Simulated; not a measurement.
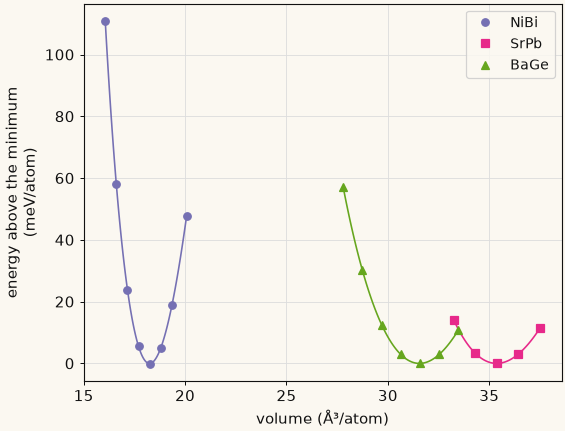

Caption: Energy above the minimum against volume, with one curve for each compound, for BaGe, NiBi and SrPb (all in space group Cmcm (No. 63)).

Settings that differ: NiBi: k mesh 12×12×10; SrPb: k mesh 10×10×10; BaGe: k mesh 10×10×10.

The fitted equilibrium volumes, smallest first, are NiBi 18.25, BaGe 31.56, SrPb 35.36 Å³/atom. The fitted bulk moduli, smallest first, are SrPb 32, BaGe 33, NiBi 103 GPa.

Method: third-order Birch-Murnaghan fit to density functional energies at scaled volumes of the given relaxed cell, shape and atoms relaxed at each volume (as far as symmetry leaves them free); energies count from the fitted minimum; plane waves with PAW datasets, Γ-centred k mesh. Level: PBEsol, no spin polarisation.

| setting | value |
| --- | --- |
| wave cutoff | 420 eV |
| occupations | Gaussian |
| smearing width | 0.1 eV |

Limits of the calculation: no spin polarisation, a magnetic state may lie lower (NiBi).

Timing: 20 of the runs behind this (inputs of 4 atoms) took 60 s to 7 min of wall time each (median 3.7 min), on one thread of various AMD EPYC, Arm Neoverse and Intel Xeon processors. The hosts were shared, so the times are rough. The program was a development build.
